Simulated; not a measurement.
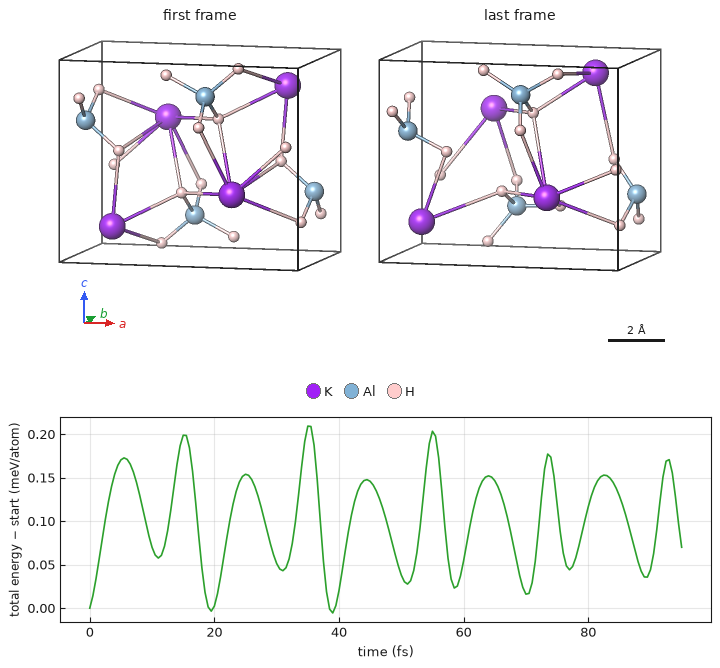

First-principles dynamics of a 24-atom cell of KAlH₄ (set up in Pnma), 95 fs long. The picture is a ball-and-stick view of the simulation cell, seen slightly off an axis. Bonds to atoms that aren't drawn are left out.

Theory: DFT PBE-D3(BJ), scalar-relativistic, plane waves, PAW. Run with plane-wave cutoff 420 eV; k-point mesh 1 × 2 × 2; Fermi-Dirac smearing 0.05 eV; constant energy (NVE); velocities drawn for 1000 K; time step 0.5 fs.

The input:
```yaml
crystal:
  lattice:
    - [9.009, 0.0, 0.0]
    - [0.0, 5.767, 0.0]
    - [0.0, 0.0, 7.399]
  atoms:
    - { symbol: K, position: [0.1778, 0.25, 0.1621] }
    - { symbol: K, position: [0.3222, 0.75, 0.6621] }
    - { symbol: K, position: [0.6778, 0.25, 0.3379] }
    - { symbol: K, position: [0.8222, 0.75, 0.8379] }
    - { symbol: Al, position: [0.5663, 0.25, 0.8184] }
    - { symbol: Al, position: [0.9337, 0.75, 0.3184] }
    - { symbol: Al, position: [0.0663, 0.25, 0.6816] }
    - { symbol: Al, position: [0.4337, 0.75, 0.1816] }
    - { symbol: H, position: [0.4194, 0.981, 0.3127] }
    - { symbol: H, position: [0.0806, 0.019, 0.8127] }
    - { symbol: H, position: [0.9194, 0.519, 0.1873] }
    - { symbol: H, position: [0.5806, 0.481, 0.6873] }
    - { symbol: H, position: [0.5806, 0.019, 0.6873] }
    - { symbol: H, position: [0.9194, 0.981, 0.1873] }
    - { symbol: H, position: [0.0806, 0.481, 0.8127] }
    - { symbol: H, position: [0.4194, 0.519, 0.3127] }
    - { symbol: H, position: [0.7055, 0.25, 0.9623] }
    - { symbol: H, position: [0.7945, 0.75, 0.4623] }
    - { symbol: H, position: [0.2055, 0.25, 0.5377] }
    - { symbol: H, position: [0.2945, 0.75, 0.0377] }
    - { symbol: H, position: [0.4034, 0.25, 0.9184] }
    - { symbol: H, position: [0.0966, 0.75, 0.4184] }
    - { symbol: H, position: [0.9034, 0.25, 0.5816] }
    - { symbol: H, position: [0.5966, 0.75, 0.0816] }
basis:
  ecutwfc: 420.0
kpoints:
  mp_grid: { grid: [1, 2, 2] }
hamiltonian:
  xc: pbe
  dispersion: d3bj
scf:
  occupations: { method: fermi_dirac, width: 0.05 }
  lower_state_search: "off"
md:
  timestep: 0.5
  n_steps: 190
  ensemble: nve
  temperature: 1000.0
  initial_velocities: maxwell_boltzmann
  seed: 339783
```

Run as
```bash
dft run input.yaml --threads 1 --pin off --max-ram 3072MiB --backend cpu --events-out ev --progress --plain --runs-dir out
```

**Check the integration.**

The total energy stays between −0.0055 and 0.21 meV per atom of its start. A straight-line fit has a slope that amounts to −0.0023 meV per atom over 95 fs (under 0.1 % of the mean kinetic energy), and the ripple about it is 0.3 % of the kinetic energy's fluctuation. With a drift under 2 % and a ripple under 7 %, the integration is accurate. The mean temperature in the second half is 402 K (standard deviation 83 K). The potential energy in the second half lies on average 74.2 meV per atom above the first frame.

The PBE-D3(BJ) dynamics run behind this (24 atoms in its input) took 7.8 min of wall time on one thread of Arm Neoverse V1. The host was shared, so the time is rough. The program was a development build.
